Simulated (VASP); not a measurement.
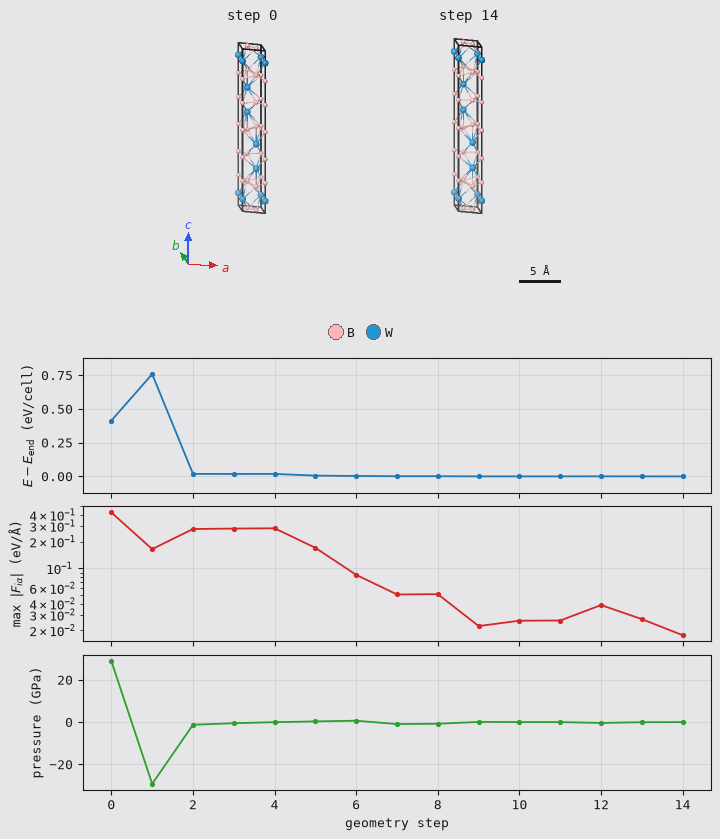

First and last geometry of a relaxation of a crystal of B5W2 (set up in R-3m), with the history of the run. Style: ball-and-stick. Shown: the conventional cell (3 times the calculation's cell), slightly off an axis. Lengths and directions refer to the drawn axes.

The run lets cell and atoms move.

The calculation used Kohn-Sham DFT of a periodic cell, PBE, VASP PAW PBE potentials, recommended in VASP.

The input:
```
SYSTEM = B5W2
PREC = Accurate
ENCUT = 520
EDIFF = 1E-6
ISMEAR = 0
SIGMA = 0.1
LREAL = .FALSE.
LASPH = .TRUE.
NELM = 120
ALGO = Normal
ISIF = 3
LWAVE = .FALSE.
LCHARG = .FALSE.
GGA = PE
IBRION = 2
NSW = 90
EDIFFG = -0.01
KPAR = 2
```

Run as
```bash
cat potpaw_PBE.64/B/POTCAR potpaw_PBE.64/W_sv/POTCAR > POTCAR
mpirun -np 2 vasp_std > vasp.out
```

Read the history and describe the run.

Answer. The run was cut off at its time limit before it had confirmed the relaxation, so the last structure need not be the relaxed one. The largest moves relative to the cell, 0.041 Å, are those of B atoms. By element the largest moves are B 0.041 Å, W 0.034 Å. The drawn cell changes as follows: a = b 3.011 → 3.097 Å (+2.8 %), c 20.930 → 21.413 Å (+2.3 %); the volume changes by +8.2 %. Near-neighbour distances that change, for instance: W–W 3.140 → 3.281 Å, B–W 2.347 → 2.459 Å, W–W 3.011 → 3.097 Å, B–W 2.338 → 2.394 Å. The space group stays R-3m (No. 166). After 14 geometry steps the energy has fallen by 0.414 eV per cell of the calculation. The largest force component goes from 0.43 to 0.018 eV/Å. Pressure: 28.90 GPa at the start and 0.03 GPa at the end. At step 1 the optimiser overshot: the energy rose above the start, and later steps came back.

Run time: the PBE cell relaxation behind this (7 atoms in its input) was stopped at its time limit after 68 min of wall time on 2 MPI ranks of Intel Xeon Platinum 8488C (Sapphire Rapids). The host was shared with other jobs, which can slow a run.
